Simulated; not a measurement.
# SrBi$_{3}$: one change and its effect

System: SrBi$_{3}$ (Pm-3m, 4 atoms in the cell, total charge +0.1).
Method of run 1: DFT PBE, scalar-relativistic, plane waves, PAW, no spin polarisation.

The structure derives from a Materials Project entry. Text and figures count atoms from 1; the logs count them from 0 in places.

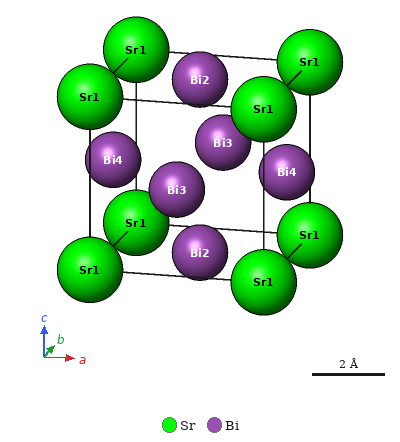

The input geometry (spheres-only view of the cell of the calculation, seen slightly off an axis; atoms are numbered from 1 in the order of the input).

### Input file, run 1
```yaml
crystal:
  lattice:
    - [5.05221907, 0.0, 0.0]
    - [0.0, 5.05221907, 0.0]
    - [0.0, 0.0, 5.05221907]
  atoms:
    - { symbol: Sr, position: [0.0, 0.0, 0.0] }
    - { symbol: Bi, position: [0.5, 0.5, 0.0] }
    - { symbol: Bi, position: [0.5, 0.0, 0.5] }
    - { symbol: Bi, position: [0.0, 0.5, 0.5] }
total_charge: 0.1
basis:
  ecutwfc: 420
  fft_grid_basis: typed
kpoints:
  mp_grid: { grid: [8, 8, 8] }
hamiltonian:
  xc: pbe
scf:
  occupations: { method: gaussian, width: 0.05 }
output:
  forces: true
  stress: true
  eigenvalues: true
  bader: true
  write_density: true
  volumetric_format: npy
```

Command:
```bash
dft run input.yaml --threads 1 --pin off --max-ram 2560MiB --backend cpu --events-out ev --progress --plain --runs-dir out
```

Hardware: 1 thread of Intel Xeon (Granite Rapids), 192 GiB of memory available, shared host.

### Output, shortened to warnings, some set-up lines, iterations and results (run 1)
```
Basis set: ecut = 420 eV, 2517 PW (Γ), exchange–correlation on 72×72×72 points (8 copies of the dense FFT grid, shifted against one another)
Symmetry: 48 space group operations
k-points: 35 of 512
Initial density: superposition of atomic densities (neutral atoms scaled as one to the charged cell's electrons: chi_scale 0, normalization atom), corrected by the library's trained network
[...]
SCF iter   1: F=—  HF=-40736.714709 eV  |F-HF|=—  |Δ(HF+E_count)|=         —  Δρ=4.05e-3  dr2=2.77e-2  ethr=1.77e-3  ⟨swp⟩=8.9  Hψ=5808  notcnv=0
SCF iter   2: F=—  HF=-40736.706554 eV  |F-HF|=—  |Δ(HF+E_count)|=   8.16e-3  Δρ=1.84e-3  dr2=7.31e-3  ethr=5.04e-5  ⟨swp⟩=2.1  Hψ=2298  notcnv=0  defer=6
SCF iter   3: F=—  HF=-40736.704299 eV  |F-HF|=—  |Δ(HF+E_count)|=   2.26e-3  Δρ=5.69e-4  dr2=8.82e-4  ethr=1.33e-5  ⟨swp⟩=2.7  Hψ=2173  notcnv=0  defer=6
SCF iter   4: F=—  HF=-40736.704039 eV  |F-HF|=—  |Δ(HF+E_count)|=   2.60e-4  Δρ=1.63e-4  dr2=4.43e-5  ethr=1.61e-6  ⟨swp⟩=3.0  Hψ=2120  notcnv=0  defer=6
SCF iter   5: F=—  HF=-40736.703959 eV  |F-HF|=—  |Δ(HF+E_count)|=   7.94e-5  Δρ=4.22e-5  dr2=3.30e-6  ethr=8.06e-8  ⟨swp⟩=2.2  Hψ=2091  notcnv=0  defer=6
SCF iter   6: F=—  HF=-40736.703960 eV  |F-HF|=—  |Δ(HF+E_count)|=   5.77e-7  Δρ=8.42e-6  dr2=1.71e-7  ethr=6.02e-9  ⟨swp⟩=2.0  Hψ=1406  notcnv=0  defer=7
SCF iter   7: F=-40736.703960 eV  HF=-40736.703960 eV  |F-HF|=1.85e-9  |Δ(HF+E_count)|=   4.75e-8  Δρ=2.48e-6  dr2=1.29e-8  ethr=1.82e-10  ⟨swp⟩=9.6  Hψ=5141  notcnv=0
SCF 1 converged in 7 iterations: F = -40736.703960 eV  dr2 = 1.29e-8
SCF converged after 7 iterations
Free energy (F): -40736.703960 eV
Harris-Foulkes:  -40736.703960 eV  (|F-HF|=1.85e-9)
Internal energy: -40736.699189 eV  (E = F + TS)
E sigma→0 (E₀):  -40736.701575 eV
Entropy (-TS):   -0.004771 eV (-1.193 meV/atom)
Fermi energy:    10.640467 eV
--- Per-component energies (eV) ---
  E_band       = -358.544060
  E_kinetic    = 1151.751119
  E_local      = -5014.246749  (includes V_loc(G=0)·N_el)
  E_nonlocal   = 1878.926399
  E_hartree    = 1558.919988
  E_xc         = -626.820422
  E_vxc        = -594.485005  (∫ρ·V_xc dr)
  E_paw        = -34683.792963  (= ΣΔE_a)
  E_vpaw       = -898.329016  (= ΣTr[D̂ρ^β])
  E_aug_tail   = -0.001294  (compensation charges beyond the density's cutoff)
  E_ewald      = -5001.435268
  E_smearing   = -0.004771  (= −TS)
  E_closure    = -0.000000  (closes the sum)
  E_deformation_potential = 1.612615  (in the stress; not in F)
  Σ components = -40736.703960   (vs F -40736.703960, Δ=0.00e0)
--- Forces (eV/Å), atoms counted from 1 ---
  atom   1  Sr    -0.00000000     0.00000000     0.00000000
  atom   2  Bi     0.00000000    -0.00000000     0.00000000
  atom   3  Bi     0.00000000    -0.00000000    -0.00000000
  atom   4  Bi     0.00000000     0.00000000    -0.00000000
  max |Σ_I F_I| component: 2.09e-28 eV/Å
--- Stress (GPa, compression-positive) ---
        0.908576       0.000000       0.000000
        0.000000       0.908576       0.000000
       -0.000000       0.000000       0.908576
  P = ⅓ Tr σ = 0.9086 GPa (9.086 kbar)
--- Bader charges: 4 sites ---
  site symbol  charge [e]  shift [e]
     0     Sr      1.2847     0.0000
     1     Bi     -0.3949     0.0000
     2     Bi     -0.3949     0.0000
     3     Bi     -0.3949     0.0000
  estimated error of the sums over rays = 1.4e-4 e
```

For run 2 the input was changed thus:
```diff
-total_charge: 0.1
+  elf: true
```

Predict how the results change.

The total energies belong to different systems, so their difference says nothing on which is more stable or more accurate. The pressure goes from 0.91 to 0.70 GPa. A charged cell is computed with a uniform neutralising background, so its energy and pressure depend on the cell and aren't those of a real crystal. The number of SCF iterations is the same.

### Output, shortened to warnings, some set-up lines, iterations and results (run 2)
```
Basis set: ecut = 420 eV, 2517 PW (Γ), exchange–correlation on 72×72×72 points (8 copies of the dense FFT grid, shifted against one another)
Symmetry: 48 space group operations
k-points: 35 of 512
Initial density: superposition of atomic densities (neutral atoms: chi_scale 0, normalization atom), corrected by the library's trained network
[...]
SCF iter   1: F=—  HF=-40735.640476 eV  |F-HF|=—  |Δ(HF+E_count)|=         —  Δρ=1.52e-3  dr2=4.81e-3  ethr=1.77e-3  ⟨swp⟩=8.9  Hψ=5796  notcnv=0
SCF iter   2: F=—  HF=-40735.639330 eV  |F-HF|=—  |Δ(HF+E_count)|=   1.15e-3  Δρ=8.87e-4  dr2=1.74e-3  ethr=8.74e-6  ⟨swp⟩=2.2  Hψ=2420  notcnv=0
SCF iter   3: F=—  HF=-40735.639228 eV  |F-HF|=—  |Δ(HF+E_count)|=   1.02e-4  Δρ=3.57e-4  dr2=2.60e-4  ethr=3.16e-6  ⟨swp⟩=2.0  Hψ=1465  notcnv=0
SCF iter   4: F=—  HF=-40735.639162 eV  |F-HF|=—  |Δ(HF+E_count)|=   6.66e-5  Δρ=1.56e-4  dr2=2.96e-5  ethr=4.73e-7  ⟨swp⟩=2.9  Hψ=1974  notcnv=0
SCF iter   5: F=—  HF=-40735.639069 eV  |F-HF|=—  |Δ(HF+E_count)|=   9.31e-5  Δρ=3.48e-5  dr2=2.36e-6  ethr=5.39e-8  ⟨swp⟩=2.9  Hψ=2110  notcnv=0
SCF iter   6: F=—  HF=-40735.639069 eV  |F-HF|=—  |Δ(HF+E_count)|=   5.50e-7  Δρ=8.70e-6  dr2=2.07e-7  ethr=4.28e-9  ⟨swp⟩=2.0  Hψ=1279  notcnv=0
SCF iter   7: F=-40735.639069 eV  HF=-40735.639069 eV  |F-HF|=9.68e-9  |Δ(HF+E_count)|=   4.42e-8  Δρ=2.95e-6  dr2=1.61e-8  ethr=1.82e-10  ⟨swp⟩=9.4  Hψ=5166  notcnv=0
SCF 1 converged in 7 iterations: F = -40735.639069 eV  dr2 = 1.61e-8
SCF converged after 7 iterations
Free energy (F): -40735.639069 eV
Harris-Foulkes:  -40735.639069 eV  (|F-HF|=9.68e-9)
Internal energy: -40735.634868 eV  (E = F + TS)
E sigma→0 (E₀):  -40735.636969 eV
Entropy (-TS):   -0.004201 eV (-1.050 meV/atom)
Fermi energy:    10.657891 eV
--- Per-component energies (eV) ---
  E_band       = -357.585566
  E_kinetic    = 1153.135571
  E_local      = -5013.886840  (includes V_loc(G=0)·N_el)
  E_nonlocal   = 1879.128035
  E_hartree    = 1559.035224
  E_xc         = -627.799841
  E_vxc        = -595.770331  (∫ρ·V_xc dr)
  E_paw        = -34683.810455  (= ΣΔE_a)
  E_vpaw       = -898.255895  (= ΣTr[D̂ρ^β])
  E_aug_tail   = -0.001294  (compensation charges beyond the density's cutoff)
  E_ewald      = -5001.435268
  E_smearing   = -0.004201  (= −TS)
  E_closure    = -0.000000  (closes the sum)
  Σ components = -40735.639069   (vs F -40735.639069, Δ=0.00e0)
--- Forces (eV/Å), atoms counted from 1 ---
  atom   1  Sr    -0.00000000    -0.00000000    -0.00000000
  atom   2  Bi     0.00000000     0.00000000     0.00000000
  atom   3  Bi     0.00000000    -0.00000000    -0.00000000
  atom   4  Bi     0.00000000     0.00000000    -0.00000000
  max |Σ_I F_I| component: 3.69e-28 eV/Å
--- Stress (GPa, compression-positive) ---
        0.700328       0.000000       0.000000
        0.000000       0.700328       0.000000
       -0.000000       0.000000       0.700328
  P = ⅓ Tr σ = 0.7003 GPa (7.003 kbar)
--- Bader charges: 4 sites ---
  site symbol  charge [e]  shift [e]
     0     Sr      1.2748     0.0000
     1     Bi     -0.4249     0.0000
     2     Bi     -0.4249     0.0000
     3     Bi     -0.4249     0.0000
  estimated error of the sums over rays = 1.3e-4 e
```

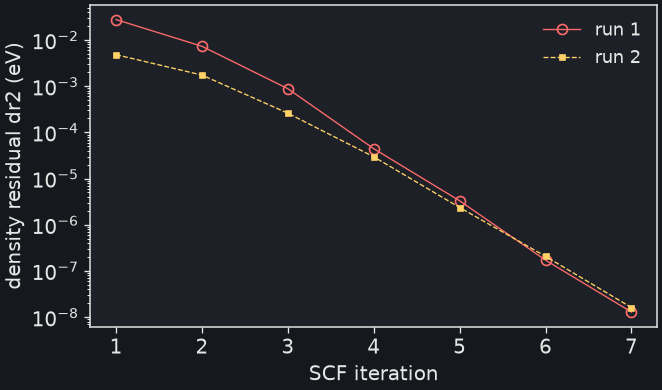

Convergence of the two runs: density residual dr2 against the SCF iteration. Run 1 takes 7 iterations in all, and run 2 takes 7.

### The two runs side by side

| quantity | run 1 | run 2 |
| --- | --- | --- |
| outcome | converged | converged |
| free energy per atom (eV) | −10184.1760 | −10183.9098 |
| energy per atom, smearing taken to zero (eV) | −10184.1754 | −10183.9092 |
| gap on the mesh (eV) | 0.00 | 0.00 |
| pressure (GPa) | 0.91 | 0.70 |
| largest force (eV/Å) | 0.000 | 0.000 |
| SCF iterations | 7 | 7 |
| irreducible k-points | 35 | 35 |
| plane waves at Γ | 2517 | 2517 |
| wall time (shared host) | 22 s | 18 s |

For both runs: Spin–orbit coupling is left out, which matters for Bi.
